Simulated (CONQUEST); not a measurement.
# TaN (P1) in CONQUEST: convergence with k mesh

Aim: find how far k mesh must go before the results for TaN settle, at PBE. This setting moves, with any that are tied to it; all else stays.

All numbers are computed with CONQUEST 1.3; they aren't measurements. Logs are shortened: lines on timing, memory, paths and dates and some standing lists are left out, and cuts for length are marked.

## Step 1: The cell of the first run

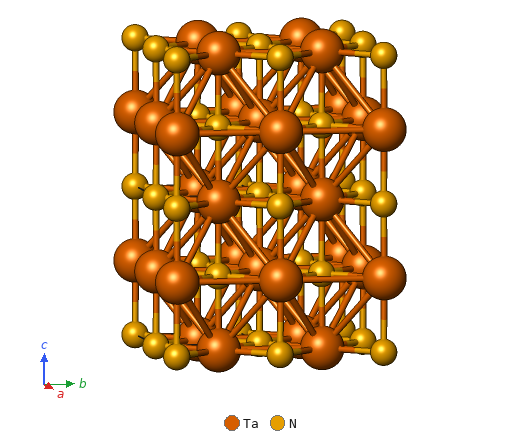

The structure, seen slightly off an axis (tantalum orange, nitrogen amber).

The cell comes from a database or a generator and needn't be the stable form of this composition.

The cell isn't the ideal one: atoms moved at random.

## Step 2: With k mesh 2 × 2 × 1

Conquest_input reads:

```
IO.Title TaN
IO.Coordinates coords.dat
IO.FractionalAtomicCoords T
IO.Iprint 2
IO.Iprint_init 1
General.NumberOfSpecies 2
General.PseudopotentialType hamann
AtomMove.TypeOfRun static
AtomMove.FullStress T
Grid.GridCutoff 150
DM.SolutionMethod diagon
Diag.MPMesh T
Diag.GammaCentred T
Diag.MPMeshX 2
Diag.MPMeshY 2
Diag.MPMeshZ 1
Diag.kT 0.00183747
minE.SCTolerance 1e-6
SC.MaxIters 100
IO.AtomChargeOutput T
%block ChemicalSpeciesLabel
1 180.950 Ta
2 14.010 N
%endblock
```

coords.dat reads:

```
    5.9097083407     0.0000000000     0.0000000000
    0.0000000000     5.9097083407     0.0000000000
    0.0000000000     0.0000000000     8.3575896862
4
  0.0001360000   0.9987750000   0.5002560000 1 T T T
  0.5001360000   0.4987750000   0.0002560000 1 T T T
  0.0055065000   0.9916125000   0.0007195000 2 T T T
  0.5055065000   0.4916125000   0.5007195000 2 T T T
```

Potentials or basis: PseudoDojo NC PBE, DZP, grid cutoff 150 Ha.

Launch:

```bash
$ OMP_NUM_THREADS=1 Conquest
```

What it wrote:

```text
Simulation cell dimensions:     5.9097 a0 x     5.9097 a0 x     8.3576 a0

      Atomic coordinates (a0)
         Atom         X         Y         Z  Species
            1    0.0008    5.9025    4.1809        1
            2    2.9557    2.9476    0.0021        1
            3    0.0325    5.8601    0.0060        2
            4    2.9874    2.9053    4.1848        2

         Monkhorst-Pack mesh:   2 x   2 x   1 gamma-centred
        This calculation includes non-local pseudopotentials,
         with a maximum core radius of      7.79231071

    Job title: TaN
    Job to be run: static calculation

    Ground state search:
      Support functions represented with PAO basis
      1:1 PAO to SF mapping
      Non-spin-polarised electrons
      Solving for the K matrix using diagonalisation
      Using Fermi-Dirac smearing

    Integration grid size:     36 x   36 x   48

    Integration grid spacing:  0.164 a0 x 0.164 a0 x 0.174 a0

    Number of species:  2
    --------------------------------------------------------
    |   #  mass (au)  Charge (e)  SF Rad (a0)  NSF  Label  |
    --------------------------------------------------------
    |   1    180.950      13.000        8.009   19  Ta     |
    |   2     14.010       5.000        5.746   13  N      |
    --------------------------------------------------------
          SCF tolerance:                 0.00000100
          SCF iterations:               100

    The functional used will be GGA PBE96

           radial cut-off to be used is taken to be max PAO cut-off radius for this species:    7.792311

           greatest ang. mom. for making density from PAOs:  2

[... 19 lines left out ...]
          Harris-Foulkes Energy            :      -150.971498713503053 Ha
          GroundState Energy (E-(1/2)TS)   :      -150.972406274720981 Ha
          Free Energy (E-TS)               :      -150.973313835938882 Ha
          DFT Total Energy                 :      -150.753968644977022 Ha
          Total number of electrons        :        35.999995033202474
    PulayMixSC: Pulay iteration     2 residual:              0.68202E-02
          Harris-Foulkes Energy            :      -150.900858836768521 Ha
          GroundState Energy (E-(1/2)TS)   :      -150.901390107803081 Ha
          Free Energy (E-TS)               :      -150.901921378837642 Ha
          DFT Total Energy                 :      -150.896658080557359 Ha
          Total number of electrons        :        35.999999191380716
[... 16 lines left out ...]
          DFT Total Energy                 :      -150.898473554349948 Ha
          Total number of electrons        :        36.000001674377835
    PulayMixSC: Pulay iteration     6 residual:              0.89852E-05
          Harris-Foulkes Energy            :      -150.898465604526024 Ha
          GroundState Energy (E-(1/2)TS)   :      -150.899202603911704 Ha
          Free Energy (E-TS)               :      -150.899939603297383 Ha
          DFT Total Energy                 :      -150.898465593612343 Ha
          Total number of electrons        :        36.000001751957363
    PulayMixSC: Pulay iteration     7 residual:              0.34902E-05
          Harris-Foulkes Energy            :      -150.898466746571529 Ha
          GroundState Energy (E-(1/2)TS)   :      -150.899203198928291 Ha
          Free Energy (E-TS)               :      -150.899939651285052 Ha
          DFT Total Energy                 :      -150.898466745823555 Ha
          Total number of electrons        :        36.000001795808686
    PulayMixSC: Pulay iteration     8 residual:              0.84642E-06
    PulayMixSC: Reached SCF tolerance of  0.84642E-06 after      8 iterations
      | Number of electrons      =        36.000002
      |* band energy as 2Tr[K.H] =       -38.263400666635981 Ha
      |  screened ion-ion energy =      -104.422015346150971 Ha
      |  Ha correction           =         0.279008186804634 Ha
      |  XC correction           =        -8.492059150758330 Ha
      | GS Energy as E-(1/2)TS   =      -150.899203198928291 Ha
      | Free Energy as E-TS      =      -150.899939651285052 Ha
      |* Harris-Foulkes energy   =      -150.898466746571529 Ha
      |* DFT total energy        =      -150.898466745823555 Ha
      |  estimated accuracy      =        -0.000000000747974 Ha

    force: Forces on atoms (Ha/a0)
    force:  Atom   X              Y              Z
    force:     1   0.0056868730  -0.0077141477   0.0017763656
    force:     2   0.0056868730  -0.0077141477   0.0017763656
    force:     3  -0.0056329622   0.0073137517  -0.0016604228
    force:     4  -0.0056329622   0.0073137518  -0.0016604228

    force: Maximum force :        0.00771415(Ha/a0) on atom         2 in y direction
    force: Force Residual:        0.00956510 Ha/a0
    force: Total stress:         16.11102420    -0.12231401    -0.00939891 GPa
                            -0.12231401    16.32832972    -0.01673261
                            -0.00939891    -0.01673261   -75.50955167
    force: Average pressure:     14.35673258 GPa

    force: Finished force
    get_E_and_F: Change in energy during last step of electronic optimisation: -0.11420E-05

    BIBLIOGRAPHY: Please consider citing the following references in the conquest.bib file

    CONQUEST:         Bowler2002pt, Miyazaki2004, Nakata2020
    Basis:            Bowler2019
    DM:               Bowler:2006xr
    Pseudopotentials: Hamann2013, Bowler2019
    XC functional:    Perdew1996
```

Wall time 50 s (1 thread of AMD EPYC 7B13 (Zen 3), shared host); peak memory 0.89 GiB.

Results:

```yaml
Free_energy: -4106.1965 eV
Pressure: 14.4 GPa
Largest_force: 0.501 eV/Å
Band_gap_on_the_k_mesh: none (metal or under the smearing width)
Mulliken_charges: Ta +1.44; N -1.44 e
```

## Step 3: With k mesh 2 × 2 × 2

Conquest_input, as its differences from that of step 2:

```diff
@@ -15,3 +15,3 @@
 Diag.MPMeshY 2
-Diag.MPMeshZ 1
+Diag.MPMeshZ 2
 Diag.kT 0.00183747
```

coords.dat is that of step 2.

Potentials or basis: PseudoDojo NC PBE, DZP, grid cutoff 150 Ha.

Launch:

```bash
$ OMP_NUM_THREADS=1 Conquest
```

Wall time 54 s (1 thread of AMD EPYC 7B13 (Zen 3), shared host); peak memory 0.89 GiB.

Results:

| Item | Value |
| --- | --- |
| Free energy | -4108.5525 eV |
| Pressure | 6.2 GPa |
| Largest force | 0.260 eV/Å |
| Band gap on the k mesh | none (metal or under the smearing width) |
| Mulliken charges | Ta +1.29; N -1.29 e |

## Step 4: With k mesh 3 × 3 × 2

Conquest_input, as its differences from that of step 3:

```diff
@@ -13,4 +13,4 @@
 Diag.GammaCentred T
-Diag.MPMeshX 2
-Diag.MPMeshY 2
+Diag.MPMeshX 3
+Diag.MPMeshY 3
 Diag.MPMeshZ 2
```

coords.dat is that of step 3.

Launch:

```bash
$ OMP_NUM_THREADS=1 Conquest
```

Run time: 57 s. Hardware: 1 thread of AMD EPYC 7B13 (Zen 3), shared host; peak memory 0.89 GiB.

What came out:

```
Free energy            : -4108.9133 eV
Pressure               : 4.8 GPa
Largest force          : 0.470 eV/Å
Band gap on the k mesh : none (metal or under the smearing width)
Mulliken charges       : Ta +1.22; N -1.22 e
```

## Step 5: With k mesh 4 × 4 × 3

Conquest_input, as its differences from that of step 4:

```diff
@@ -13,5 +13,5 @@
 Diag.GammaCentred T
-Diag.MPMeshX 3
-Diag.MPMeshY 3
-Diag.MPMeshZ 2
+Diag.MPMeshX 4
+Diag.MPMeshY 4
+Diag.MPMeshZ 3
 Diag.kT 0.00183747
```

coords.dat is that of step 4.

Launch:

```bash
$ OMP_NUM_THREADS=1 Conquest
```

It took 68 s on 1 thread of AMD EPYC 7B13 (Zen 3), shared host; peak memory 0.89 GiB.

What came out:

* Free energy: -4109.7944 eV
* Pressure: 1.0 GPa
* Largest force: 0.209 eV/Å
* Band gap on the k mesh: none (metal or under the smearing width)
* Mulliken charges: Ta +1.21; N -1.21 e

## Step 6: With k mesh 5 × 5 × 4

Conquest_input, as its differences from that of step 5:

```diff
@@ -13,5 +13,5 @@
 Diag.GammaCentred T
-Diag.MPMeshX 4
-Diag.MPMeshY 4
-Diag.MPMeshZ 3
+Diag.MPMeshX 5
+Diag.MPMeshY 5
+Diag.MPMeshZ 4
 Diag.kT 0.00183747
```

coords.dat is that of step 5.

Potentials or basis: PseudoDojo NC PBE, DZP, grid cutoff 150 Ha.

Launch:

```bash
$ OMP_NUM_THREADS=1 Conquest
```

It took 84 s on 1 thread of AMD EPYC 7B13 (Zen 3), shared host; peak memory 0.89 GiB.

The run converged. Its results:

```yaml
Free_energy: -4109.8869 eV
Pressure: 0.4 GPa
Largest_force: 0.257 eV/Å
Band_gap_on_the_k_mesh: none (metal or under the smearing width)
Mulliken_charges: Ta +1.21; N -1.21 e
```

## Step 7: With k mesh 6 × 6 × 5

Conquest_input, as its differences from that of step 6:

```diff
@@ -13,5 +13,5 @@
 Diag.GammaCentred T
-Diag.MPMeshX 5
-Diag.MPMeshY 5
-Diag.MPMeshZ 4
+Diag.MPMeshX 6
+Diag.MPMeshY 6
+Diag.MPMeshZ 5
 Diag.kT 0.00183747
```

coords.dat is that of step 6.

Launch:

```bash
$ OMP_NUM_THREADS=1 Conquest
```

It took 1.9 min on 1 thread of AMD EPYC 7B13 (Zen 3), shared host; peak memory 0.89 GiB.

The run converged. Its results:

| Item | Value |
| --- | --- |
| Free energy | -4109.8292 eV |
| Pressure | 0.8 GPa |
| Largest force | 0.215 eV/Å |
| Band gap on the k mesh | none (metal or under the smearing width) |
| Mulliken charges | Ta +1.20; N -1.20 e |

## Step 8: With k mesh 7 × 7 × 5

Conquest_input, as its differences from that of step 7:

```diff
@@ -13,4 +13,4 @@
 Diag.GammaCentred T
-Diag.MPMeshX 6
-Diag.MPMeshY 6
+Diag.MPMeshX 7
+Diag.MPMeshY 7
 Diag.MPMeshZ 5
```

coords.dat is that of step 7.

Launch:

```bash
$ OMP_NUM_THREADS=1 Conquest
```

It took 2 min on 1 thread of AMD EPYC 7B13 (Zen 3), shared host; peak memory 0.89 GiB.

The run converged. Its results:

- Free energy: -4109.9424 eV
- Pressure: 0.2 GPa
- Largest force: 0.205 eV/Å
- Band gap on the k mesh: none (metal or under the smearing width)
- Mulliken charges: Ta +1.20; N -1.20 e

## Step 9: With k mesh 9 × 9 × 6

Conquest_input, as its differences from that of step 8:

```diff
@@ -13,5 +13,5 @@
 Diag.GammaCentred T
-Diag.MPMeshX 7
-Diag.MPMeshY 7
-Diag.MPMeshZ 5
+Diag.MPMeshX 9
+Diag.MPMeshY 9
+Diag.MPMeshZ 6
 Diag.kT 0.00183747
```

coords.dat is that of step 8.

Potentials or basis: PseudoDojo NC PBE, DZP, grid cutoff 150 Ha.

Launch:

```bash
$ OMP_NUM_THREADS=1 Conquest
```

Run time: 3.6 min. Hardware: 1 thread of AMD EPYC 7B13 (Zen 3), shared host; peak memory 0.89 GiB.

It converged, with:

- Free energy: -4109.8868 eV
- Pressure: 0.6 GPa
- Largest force: 0.218 eV/Å
- Band gap on the k mesh: none (metal or under the smearing width)
- Mulliken charges: Ta +1.20; N -1.20 e

## Step 10: With k mesh 11 × 11 × 8

Conquest_input, as its differences from that of step 9:

```diff
@@ -13,5 +13,5 @@
 Diag.GammaCentred T
-Diag.MPMeshX 9
-Diag.MPMeshY 9
-Diag.MPMeshZ 6
+Diag.MPMeshX 11
+Diag.MPMeshY 11
+Diag.MPMeshZ 8
 Diag.kT 0.00183747
```

coords.dat is that of step 9.

Launch:

```bash
$ OMP_NUM_THREADS=1 Conquest
```

Wall time 6 min (1 thread of AMD EPYC 7B13 (Zen 3), shared host); peak memory 0.89 GiB.

Results (log left out):

```yaml
Free_energy: -4109.8852 eV
Pressure: 0.6 GPa
Largest_force: 0.231 eV/Å
Band_gap_on_the_k_mesh: none (metal or under the smearing width)
Mulliken_charges: Ta +1.20; N -1.20 e
```

## Step 11: With k mesh 12 × 12 × 9

Conquest_input, as its differences from that of step 10:

```diff
@@ -13,5 +13,5 @@
 Diag.GammaCentred T
-Diag.MPMeshX 11
-Diag.MPMeshY 11
-Diag.MPMeshZ 8
+Diag.MPMeshX 12
+Diag.MPMeshY 12
+Diag.MPMeshZ 9
 Diag.kT 0.00183747
```

coords.dat is that of step 10.

Launch:

```bash
$ OMP_NUM_THREADS=1 Conquest
```

It took 7.9 min on 1 thread of AMD EPYC 7B13 (Zen 3), shared host; peak memory 0.89 GiB.

The run converged. Its results:

```
Free energy            : -4109.8960 eV
Pressure               : 0.5 GPa
Largest force          : 0.215 eV/Å
Band gap on the k mesh : none (metal or under the smearing width)
Mulliken charges       : Ta +1.20; N -1.20 e
```

## Step 12: Summary

```tsv
k mesh	energy less the tightest run, at zero smearing (meV/atom)	pressure (GPa)	largest force (eV/Å)	SCF cycles	CPU time (s)	peak memory (GiB)
2 × 2 × 1	927.91	14.36	0.501	8	50	0.89
2 × 2 × 2	338.30	6.19	0.260	8	54	0.89
3 × 3 × 2	248.37	4.78	0.470	8	57	0.89
4 × 4 × 3	27.49	0.98	0.209	8	68	0.89
5 × 5 × 4	2.47	0.45	0.257	8	84	0.89
6 × 6 × 5	17.84	0.79	0.215	8	120	0.89
7 × 7 × 5	-12.35	0.19	0.205	8	120	0.89
9 × 9 × 6	2.33	0.55	0.218	8	210	0.89
11 × 11 × 8	2.81	0.57	0.231	8	360	0.89
12 × 12 × 9	0.00	0.52	0.215	8	470	0.89
```

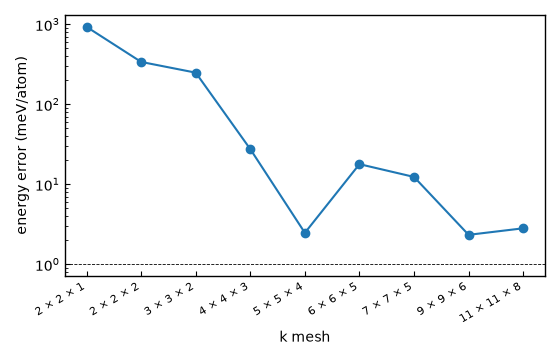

Size of the energy error against the tightest run, which is left out; errors under 0.01 meV/atom are drawn at 0.01, and the dashed line marks 1 meV/atom.

Against the tightest run, the pressure stays within 0.1 GPa from 9 × 9 × 6 on. Not settled before the last step: the energy (to 1 meV/atom), the largest force (to 0.005 eV/Å). Meshes of other sizes hit other points, so gaps and Fermi surfaces needn't settle smoothly. The tightest run that finished is the yardstick and may itself not be fully converged.

Caveats: the basis of atomic orbitals isn't converged, which shifts pressures, moduli and gaps.
